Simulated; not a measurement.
# InSe (P-6m2): notebook

One crystal, InSe, is run at these levels: RPBE, revPBE, BLYP; tasks: band structure.

All numbers are computed with an electronic-structure code; they aren't measurements. Logs are shortened: lines on timing, memory, paths and dates and some standing lists are left out, and cuts for length are marked.

## (1) Starting point

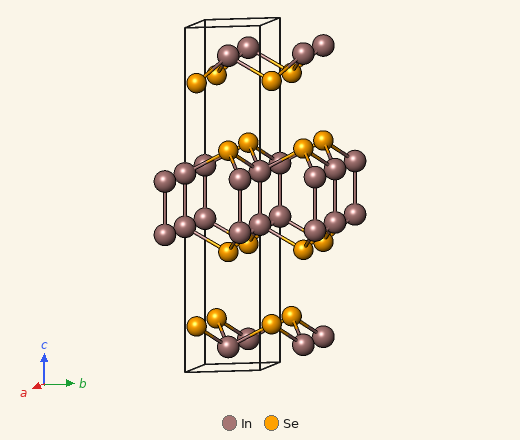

The structure, seen slightly off an axis (indium brown, selenium orange).

Measurements of this composition are mostly on another form, of space group No. 160.

## (2) Band structure, RPBE

Input file input.yaml:

```yaml
crystal:
  lattice:
    - [4.0473293151, 0.0, 0.0]
    - [-2.0236646576, 3.5050900044, 0.0]
    - [0.0, 0.0, 18.05206491]
  atoms:
    - { symbol: In, position: [0.3333333333, 0.6666666667, 0.07739049] }
    - { symbol: In, position: [0.3333333333, 0.6666666667, 0.92260951] }
    - { symbol: In, position: [0.0, 0.0, 0.42260632] }
    - { symbol: In, position: [0.0, 0.0, 0.57739368] }
    - { symbol: Se, position: [0.3333333333, 0.6666666667, 0.35298428] }
    - { symbol: Se, position: [0.3333333333, 0.6666666667, 0.64701572] }
    - { symbol: Se, position: [0.6666666667, 0.3333333333, 0.14699993] }
    - { symbol: Se, position: [0.6666666667, 0.3333333333, 0.85300007] }
hamiltonian:
  xc: rpbe
  pseudopotentials: { kind: paw }
kpoints:
  mp_grid: { grid: [6, 6, 2] }
  band_path:
    path:
      - [[0.0, 0.0, 0.0], [0.5, 0.0, 0.0], [0.3333333333, 0.3333333333, 0.0], [0.0, 0.0, 0.0], [0.0, 0.0, 0.5], [0.5, 0.0, 0.5], [0.3333333333, 0.3333333333, 0.5], [0.0, 0.0, 0.5]]
      - [[0.5, 0.0, 0.5], [0.5, 0.0, 0.0]]
      - [[0.3333333333, 0.3333333333, 0.0], [0.3333333333, 0.3333333333, 0.5]]
    npoints: 10
scf:
  occupations: { method: fermi_dirac, width: 0.05 }
  n_extra_bands: 20
output:
  forces: true
  stress: true
  eigenvalues: true
  fatbands: false
  write_density: true
  write_potential: true
  elf: true
  volumetric_format: npy
```

Potentials or basis: built-in PAW.

Started as:

```console
$ dft run input.yaml --threads 4 --pin off --max-ram 11264MiB --backend cpu --events-out ev --progress --plain --runs-dir out
```

What it wrote:

```text
Warning: RAYON_NUM_THREADS=4 ignored (pool sized by the plan → 4); use --threads N
scf.n_extra_bands = 20 over 58 filled bands (N_el = 116.0): the run solves 78 bands
Engine: dft, aarch64-unknown-linux-gnu
Pseudopotentials: kind: paw
Pseudopotential: In, paw, valence charge 13, recommended cutoff 420 eV (normal), In.paw
Pseudopotential: Se, paw, valence charge 16, recommended cutoff 420 eV (normal), Se.paw
Functional definition: RPBE
  parameter kappa = 0.804
  parameter beta = 0.06672455060314922
  exchange = rpbe_x(kappa = kappa, mu = beta*pi^2/3)
  correlation = pbe_c(beta = beta)
Crystal: 8 atoms, lattice volume = 256.091 Å³
Basis set: ecut = 420 eV, 4981 PW (Γ), exchange–correlation on 60×60×250 points (8 copies of the dense FFT grid, shifted against one another)
Bands: 78, of which v1, the nominal top of the filled ones, is band 58 counted from 1 (57 counted from 0)
Symmetry: 12 space group operations
Space group: P-6m2 (ITA 187), of the structure as read, at distance tolerance 6.4e-5 Å
k-points: 14 of 72 (time reversal used)
Non-local potential: In, projectors of the file, l = 0: 2, l = 1: 2, l = 2: 2, l = 3: 2
Non-local potential: Se, projectors of the file, l = 0: 2, l = 1: 2, l = 2: 3, l = 3: 1
PAW form: soft (Blöchl's): semilocal exchange-correlation on the pseudo side does not see the compensation charge
PAW frozen core: In, regenerated for the run's functional, and the local potential with it (the file was generated under x = pbe(κ = 0.804, μ = 0.2195149727645171), c = pbe(β = 0.06672455060314922))
PAW frozen core: Se, regenerated for the run's functional, and the local potential with it (the file was generated under x = pbe(κ = 0.804, μ = 0.2195149727645171), c = pbe(β = 0.06672455060314922))
PAW one-centre angular grid: In, 590 points (default); XC on 64 Gauss nodes
PAW one-centre angular grid: Se, 590 points (default); XC on 64 Gauss nodes
Initial density: superposition of atomic densities (neutral atoms: chi_scale 0, normalization atom), corrected by the library's trained network
Initial wavefunctions: pseudopotential atomic-orbital guess
Functional: x = rpbe, c = pbe(β = 0.06672455060314922)
SCF iter   1: F=—  HF=-44329.900066 eV  |F-HF|=—  |Δ(HF+E_count)|=         —  Δρ=2.69e-3  dr2=1.12e-2  ethr=1.77e-3  ⟨swp⟩=6.0  Hψ=4242  notcnv=0  defer=69
preconditioner: auto → Resta (q_TF=auto, 2.391 Å⁻¹)  ε∞=2.7  [insulator: Δε(μ)=0.861 eV  Ē_g=15.522 eV  σ=0.050 eV  W_gap=1.00  n_scr=66 (ndim 8)  ℏωp=20.2 eV  f_vac=0.164  D(μ)=0.00/eV (n_scr^D=0)  ε∞_Penn≈2.7]
SCF iter   2: F=—  HF=-44329.894098 eV  |F-HF|=—  |Δ(HF+E_count)|=   5.97e-3  Δρ=9.54e-4  dr2=1.75e-3  ethr=9.65e-6  ⟨swp⟩=2.0  Hψ=1810  notcnv=0  defer=132
SCF iter   3: F=—  HF=-44329.894868 eV  |F-HF|=—  |Δ(HF+E_count)|=   7.70e-4  Δρ=4.49e-4  dr2=4.28e-4  ethr=1.51e-6  ⟨swp⟩=2.0  Hψ=1084  notcnv=0  defer=132
SCF iter   4: F=—  HF=-44329.895249 eV  |F-HF|=—  |Δ(HF+E_count)|=   3.81e-4  Δρ=1.15e-4  dr2=7.69e-5  ethr=3.69e-7  ⟨swp⟩=2.0  Hψ=1149  notcnv=0  defer=132
SCF iter   5: F=—  HF=-44329.895263 eV  |F-HF|=—  |Δ(HF+E_count)|=   1.40e-5  Δρ=4.28e-5  dr2=8.75e-6  ethr=6.63e-8  ⟨swp⟩=2.4  Hψ=1337  notcnv=0  defer=132
SCF iter   6: F=—  HF=-44329.895283 eV  |F-HF|=—  |Δ(HF+E_count)|=   2.00e-5  Δρ=1.12e-5  dr2=4.10e-7  ethr=7.55e-9  ⟨swp⟩=2.0  Hψ=1149  notcnv=0  defer=132
SCF iter   7: F=-44329.895284 eV  HF=-44329.895284 eV  |F-HF|=5.58e-8  |Δ(HF+E_count)|=   1.12e-6  Δρ=3.52e-6  dr2=4.07e-8  ethr=8.62e-11  ⟨swp⟩=16.2  Hψ=9064  notcnv=0
SCF 1 converged in 7 iterations: F = -44329.895284 eV  dr2 = 4.07e-8
  Residual-converged pass: ⟨swp⟩=1.0  Hψ=1148  notcnv=0  max |occ|·‖R‖ = 6.9e-9 eV (tolerance 1.0e-8 eV)  dr2=4.07e-8  dr2_onsite=2.88e-8  max |Δocc| = 1.0e-14
NSCF: frozen V_eff on 93 k-points
SCF converged after 7 iterations
Free energy (F): -44329.895284 eV
Harris-Foulkes:  -44329.895284 eV  (|F-HF|=5.58e-8)
Internal energy: -44329.895278 eV  (E = F + TS)
E sigma→0 (E₀):  -44329.895281 eV
Entropy (-TS):   -0.000006 eV (-0.001 meV/atom)
Fermi energy:    6.491809 eV
--- Per-component energies (eV) ---
  E_band       = -1931.305839
  E_kinetic    = 1444.168048
  E_local      = -16962.447766  (includes V_loc(G=0)·N_el)
  E_nonlocal   = -921.890702
  E_hartree    = 7812.943684
  E_xc         = -1279.631835
  E_vxc        = -786.098622  (∫ρ·V_xc dr)
  E_paw        = -24320.528163  (= ΣΔE_a)
  E_vpaw       = -330.932415  (= ΣTr[D̂ρ^β])
  E_aug_tail   = -0.002284  (compensation charges beyond the density's cutoff)
  E_ewald      = -10101.677288
  E_core_change = -0.828972  (= ΣΔE_core)
  E_smearing   = -0.000006  (= −TS)
  E_closure    = 0.000000  (closes the sum)
  Σ components = -44329.895284   (vs F -44329.895284, Δ=0.00e0)
--- Forces (eV/Å), atoms counted from 1 ---
  atom   1  In    -0.00000000     0.00000000    -0.11650360
  atom   2  In    -0.00000000     0.00000000     0.11650360
  atom   3  In    -0.00000000     0.00000000     0.11466419
  atom   4  In    -0.00000000     0.00000000    -0.11466419
  atom   5  Se     0.00000000    -0.00000000    -0.33970688
  atom   6  Se     0.00000000    -0.00000000     0.33970688
  atom   7  Se     0.00000000     0.00000000     0.34181139
  atom   8  Se     0.00000000     0.00000000    -0.34181139
  max |Σ_I F_I| component: 1.85e-17 eV/Å
--- Stress (GPa, compression-positive) ---
        3.027525      -0.000000       0.000000
       -0.000000       3.027525       0.000000
        0.000000       0.000000       2.840035
  P = ⅓ Tr σ = 2.9650 GPa (29.650 kbar)
--- Band table (eV; the first three rows and the last of 14) ---
  k-point 0: bands = ["-41.0549", "-41.0549", "-41.0549", "-41.0549", "-41.0509", "-41.0509", "-41.0509", "-41.0509", "-41.0199", "-41.0199", "-41.0199", "-41.0199", "-41.0159", "-41.0159", "-41.0159", "-41.0159", "-41.0071", "-41.0071", "-41.0032", "-41.0032", "-8.5087", "-8.5058", "-8.3249", "-8.3249", "-8.3220", "-8.3220", "-8.2434", "-8.2434", "-8.2405", "-8.2405", "-8.2336", "-8.2336", "-8.2306", "-8.2306", "-8.0568", "-8.0568", "-8.0539", "-8.0539", "-8.0330", "-8.0297", "-6.9891", "-6.9166", "-6.8508", "-6.7749", "0.2456", "0.3877", "2.3992", "2.8369", "4.9750", "4.9750", "5.0204", "5.0204", "5.0507", "5.0507", "5.0982", "5.0982", "5.1616", "6.0486", "6.9153", "7.6437", "8.4088", "8.4490", "10.5691", "10.5691", "10.5977", "10.5977", "11.8340", "11.8340", "11.8797", "11.8797", "11.9469", "12.0136", "13.1854", "13.8962", "14.2601", "14.6412", "15.1485", "15.1485"]
  k-point 1: bands = ["-41.0549", "-41.0549", "-41.0549", "-41.0549", "-41.0509", "-41.0509", "-41.0509", "-41.0509", "-41.0199", "-41.0199", "-41.0199", "-41.0199", "-41.0159", "-41.0159", "-41.0159", "-41.0159", "-41.0071", "-41.0071", "-41.0032", "-41.0032", "-8.5087", "-8.5058", "-8.3249", "-8.3249", "-8.3220", "-8.3220", "-8.2434", "-8.2434", "-8.2405", "-8.2405", "-8.2336", "-8.2336", "-8.2306", "-8.2306", "-8.0568", "-8.0568", "-8.0539", "-8.0539", "-8.0328", "-8.0299", "-6.9634", "-6.9606", "-6.8052", "-6.8022", "0.3107", "0.3146", "2.6043", "2.6099", "4.9901", "4.9901", "4.9923", "4.9923", "5.0798", "5.0798", "5.0820", "5.0820", "5.5404", "5.5511", "7.3400", "7.3549", "8.4305", "8.4383", "10.5821", "10.5821", "10.5843", "10.5843", "11.8561", "11.8561", "11.8578", "11.8578", "11.9716", "11.9757", "13.4654", "13.4771", "14.5071", "14.5419", "15.2244", "15.2244"]
  k-point 2: bands = ["-41.0549", "-41.0549", "-41.0548", "-41.0548", "-41.0509", "-41.0509", "-41.0508", "-41.0508", "-41.0199", "-41.0199", "-41.0199", "-41.0199", "-41.0160", "-41.0160", "-41.0159", "-41.0159", "-41.0071", "-41.0071", "-41.0032", "-41.0032", "-8.5116", "-8.5087", "-8.3971", "-8.3936", "-8.3341", "-8.3303", "-8.3215", "-8.3186", "-8.2401", "-8.2371", "-8.2259", "-8.2230", "-8.2207", "-8.2177", "-8.0942", "-8.0912", "-8.0590", "-8.0560", "-7.9680", "-7.9650", "-6.7304", "-6.6643", "-6.6074", "-6.5380", "0.3741", "0.4694", "2.3434", "2.4980", "3.7619", "3.9137", "3.9340", "4.3438", "4.6640", "4.7273", "4.7729", "4.8403", "5.3963", "5.9218", "7.9965", "8.3272", "9.0382", "9.1437", "9.9760", "10.0500", "10.7976", "10.8366", "10.9450", "11.0745", "12.3502", "12.3655", "12.4289", "12.5444", "12.8141", "13.5023", "13.5803", "14.4711", "14.7759", "15.0348"]
  k-point 13: bands = ["-41.0547", "-41.0547", "-41.0547", "-41.0547", "-41.0507", "-41.0507", "-41.0507", "-41.0507", "-41.0199", "-41.0199", "-41.0199", "-41.0199", "-41.0160", "-41.0160", "-41.0160", "-41.0160", "-41.0070", "-41.0070", "-41.0031", "-41.0031", "-8.6163", "-8.6134", "-8.5241", "-8.5213", "-8.4472", "-8.4442", "-8.3419", "-8.3390", "-8.2336", "-8.2306", "-8.1967", "-8.1937", "-8.1858", "-8.1829", "-8.0903", "-8.0891", "-8.0874", "-8.0861", "-7.8910", "-7.8879", "-5.7027", "-5.6992", "-5.6395", "-5.6360", "0.1601", "0.1626", "0.9495", "0.9512", "2.4676", "2.4770", "2.7725", "2.7863", "3.8232", "3.8418", "4.2058", "4.2859", "4.5312", "4.6089", "8.2433", "8.2936", "8.7628", "8.8262", "9.6983", "9.7941", "10.7583", "10.9089", "11.9800", "11.9873", "12.9709", "13.0351", "13.0821", "13.2936", "13.5680", "14.2862", "14.3564", "14.3815", "14.5371", "15.1979"]
```

It took 34 s on 4 threads of Arm Neoverse V2, shared host; peak memory 1.4 GiB.

What came out:

```yaml
Free_energy: -44329.8953 eV
Pressure: 3.0 GPa
Largest_force: 0.342 eV/Å
Band_gap_on_the_k_mesh: 0.87 eV, direct
Band_gap_along_the_path: 0.87 eV, direct
```

Forces on the atoms (eV/Å):
```
In   0.000  0.000 -0.117
In   0.000  0.000  0.117
In   0.000  0.000  0.115
In   0.000  0.000 -0.115
Se   0.000  0.000 -0.340
Se   0.000  0.000  0.340
Se   0.000  0.000  0.342
Se   0.000  0.000 -0.342
```

Levels at the corners of the path, in eV from the valence-band top:
```csv
point,band 56,band 57,band 58,band 59,band 60,band 61
Γ,-0.95,-0.89,0.00,0.87,1.60,2.36
M,-1.86,-1.42,-1.30,1.82,1.82,2.03
K,-1.76,-1.52,-1.49,2.23,2.23,2.72
Γ,-0.95,-0.89,0.00,0.87,1.60,2.36
A,-0.97,-0.51,-0.50,1.29,1.31,2.38
L,-1.89,-1.36,-1.32,1.73,1.80,2.02
H,-1.76,-1.52,-1.44,2.19,2.24,2.71
A,-0.97,-0.51,-0.50,1.29,1.31,2.38
L,-1.89,-1.36,-1.32,1.73,1.80,2.02
M,-1.86,-1.42,-1.30,1.82,1.82,2.03
K,-1.76,-1.52,-1.49,2.23,2.23,2.72
H,-1.76,-1.52,-1.44,2.19,2.24,2.71
```

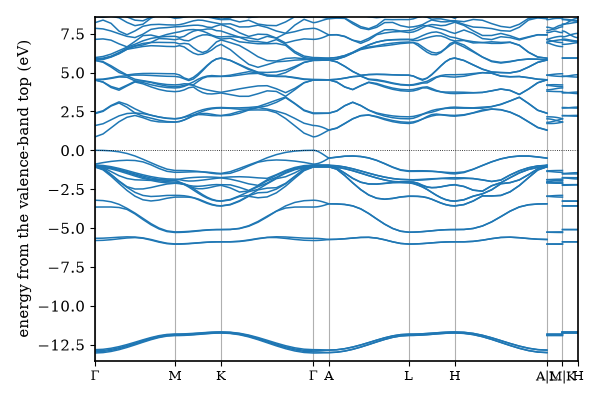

Bands along the path. Deeper bands lie below the picture.

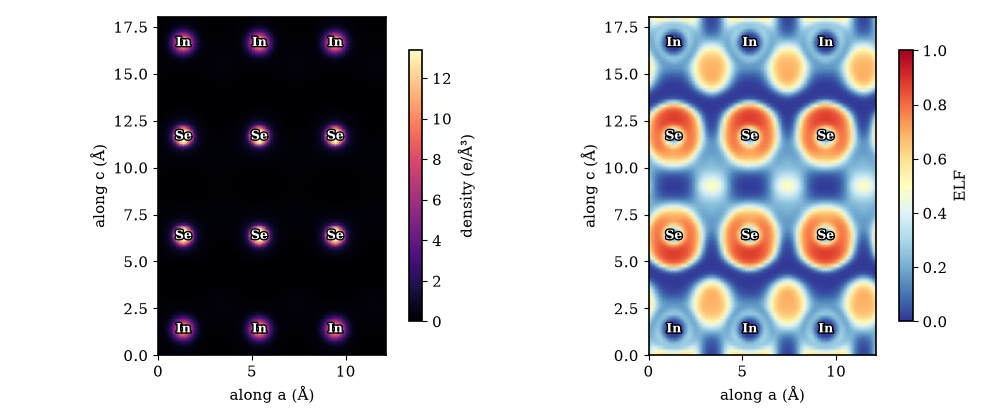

Density (left) and ELF (right) in the ac plane at y = 0.667 (fractional), which holds In and Se. Only atoms in the plane are labelled; the density scale stops at 13.36 e/Å³. Both are smooth PAW fields of the valence electrons: close to the nuclei they are not physical.

ELF peaks at 0.88 beside Se, off the lines to its neighbours, 0.9 Å from Se; 0.81 on the Se–In line, 0.9 Å from Se; 0.61 between the atoms, 1.5 Å from In.

Caveat: spin-orbit coupling is left out, which moves the levels of the heavy elements; this functional lacks dispersion, which binds the layers, so the pressure and a relaxed spacing across them are unreliable; the PAW data sets come from PBE, with cores solved anew for the run's functional, which leaves a small shift of forces and pressure. Expect the measured gap to be larger: semilocal functionals such as RPBE lack the derivative discontinuity.

## (3) Band structure, revPBE

Changes to input.yaml since step 2:

```diff
@@ -15,3 +15,3 @@
 hamiltonian:
-  xc: rpbe
+  xc: revpbe
   pseudopotentials: { kind: paw }
@@ -32,6 +32,2 @@
   eigenvalues: true
-  fatbands: false
-  write_density: true
-  write_potential: true
-  elf: true
-  volumetric_format: npy
+  fatbands: true
```

Potentials or basis: built-in PAW.

Started as:

```console
$ dft run input.yaml --threads 4 --pin off --max-ram 11264MiB --backend cpu --events-out ev --progress --plain --runs-dir out
```

What it wrote:

```text
Warning: RAYON_NUM_THREADS=4 ignored (pool sized by the plan → 4); use --threads N
[... 78 lines left out ...]
  k-point 2: bands = ["-41.0998", "-41.0998", "-41.0998", "-41.0998", "-41.0954", "-41.0954", "-41.0954", "-41.0954", "-41.0649", "-41.0649", "-41.0649", "-41.0649", "-41.0606", "-41.0606", "-41.0605", "-41.0605", "-41.0521", "-41.0521", "-41.0478", "-41.0478", "-8.5325", "-8.5294", "-8.4176", "-8.4139", "-8.3549", "-8.3509", "-8.3413", "-8.3381", "-8.2594", "-8.2562", "-8.2452", "-8.2419", "-8.2399", "-8.2367", "-8.1141", "-8.1107", "-8.0785", "-8.0752", "-7.9882", "-7.9849", "-6.7687", "-6.7025", "-6.6450", "-6.5755", "0.3324", "0.4275", "2.3037", "2.4576", "3.7264", "3.8785", "3.9000", "4.3124", "4.6340", "4.6977", "4.7433", "4.8110", "5.3622", "5.8916", "7.9458", "8.2802", "8.9856", "9.0921", "9.9261", "10.0004", "10.7575", "10.7967", "10.8942", "11.0237", "12.2986", "12.3225", "12.3861", "12.4958", "12.7581", "13.4479", "13.5279", "14.4165", "14.7214", "14.9944"]
  k-point 13: bands = ["-41.0997", "-41.0997", "-41.0997", "-41.0997", "-41.0953", "-41.0953", "-41.0953", "-41.0953", "-41.0650", "-41.0650", "-41.0649", "-41.0649", "-41.0606", "-41.0606", "-41.0606", "-41.0606", "-41.0520", "-41.0520", "-41.0477", "-41.0477", "-8.6386", "-8.6355", "-8.5466", "-8.5434", "-8.4675", "-8.4643", "-8.3618", "-8.3587", "-8.2530", "-8.2497", "-8.2158", "-8.2126", "-8.2051", "-8.2018", "-8.1099", "-8.1084", "-8.1067", "-8.1051", "-7.9108", "-7.9074", "-5.7392", "-5.7354", "-5.6756", "-5.6718", "0.1200", "0.1227", "0.9093", "0.9110", "2.4292", "2.4392", "2.7355", "2.7500", "3.7901", "3.8092", "4.1738", "4.2556", "4.4970", "4.5761", "8.1941", "8.2435", "8.7174", "8.7817", "9.6488", "9.7460", "10.7090", "10.8591", "11.9365", "11.9433", "12.9133", "12.9842", "13.0253", "13.2397", "13.5146", "14.2234", "14.3033", "14.3218", "14.4828", "15.1479"]
```

bands.tsv:

```text
[... 115 lines left out ...]
```

Wall time 65 s (4 threads of Arm Neoverse V2, shared host); peak memory 1.3 GiB.

Results:

```
Free energy             : -44313.1997 eV
Pressure                : 2.6 GPa
Largest force           : 0.307 eV/Å
Band gap on the k mesh  : 0.84 eV, direct
Band gap along the path : 0.84 eV, direct
```

Forces on the atoms (eV/Å):
```
In   0.000  0.000 -0.114
In   0.000  0.000  0.114
In   0.000  0.000  0.112
In   0.000  0.000 -0.112
Se   0.000  0.000 -0.306
Se   0.000  0.000  0.306
Se   0.000  0.000  0.307
Se   0.000  0.000 -0.307
```

Levels at the corners of the path, in eV from the valence-band top:
```csv
point,band 54,band 55,band 56,band 57,band 58,band 59,band 60,band 61,band 62,band 63
Γ,-1.00,-0.95,-0.95,-0.89,0.00,0.84,1.57,2.33,2.37,4.51
M,-1.94,-1.93,-1.86,-1.42,-1.30,1.79,1.80,2.01,2.01,3.75
K,-2.22,-1.77,-1.76,-1.52,-1.49,2.21,2.22,2.70,2.74,3.67
Γ,-1.00,-0.95,-0.95,-0.89,0.00,0.84,1.57,2.33,2.37,4.51
A,-0.97,-0.96,-0.96,-0.51,-0.50,1.27,1.28,2.35,2.36,4.52
L,-2.02,-1.89,-1.89,-1.36,-1.32,1.70,1.78,2.00,2.14,3.78
H,-2.21,-1.84,-1.76,-1.52,-1.44,2.18,2.23,2.70,2.76,3.63
A,-0.97,-0.96,-0.96,-0.51,-0.50,1.27,1.28,2.35,2.36,4.52
L,-2.02,-1.89,-1.89,-1.36,-1.32,1.70,1.78,2.00,2.14,3.78
M,-1.94,-1.93,-1.86,-1.42,-1.30,1.79,1.80,2.01,2.01,3.75
K,-2.22,-1.77,-1.76,-1.52,-1.49,2.21,2.22,2.70,2.74,3.67
H,-2.21,-1.84,-1.76,-1.52,-1.44,2.18,2.23,2.70,2.76,3.63
```

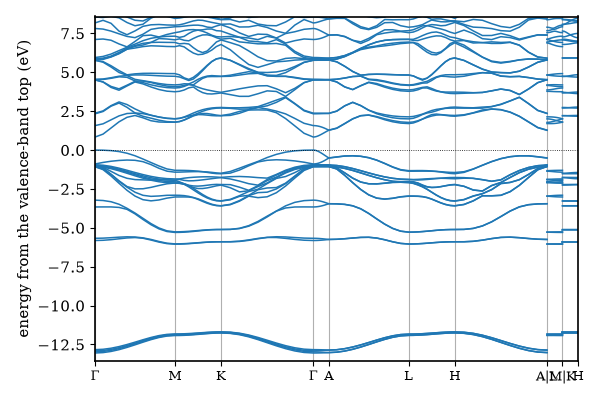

Bands along the path. Deeper bands lie below the picture.

Caveat: spin-orbit coupling is left out, which moves the levels of the heavy elements; this functional lacks dispersion, which binds the layers, so the pressure and a relaxed spacing across them are unreliable; the PAW data sets come from PBE, with cores solved anew for the run's functional, which leaves a small shift of forces and pressure.

(Continued in part 2 of 2.)
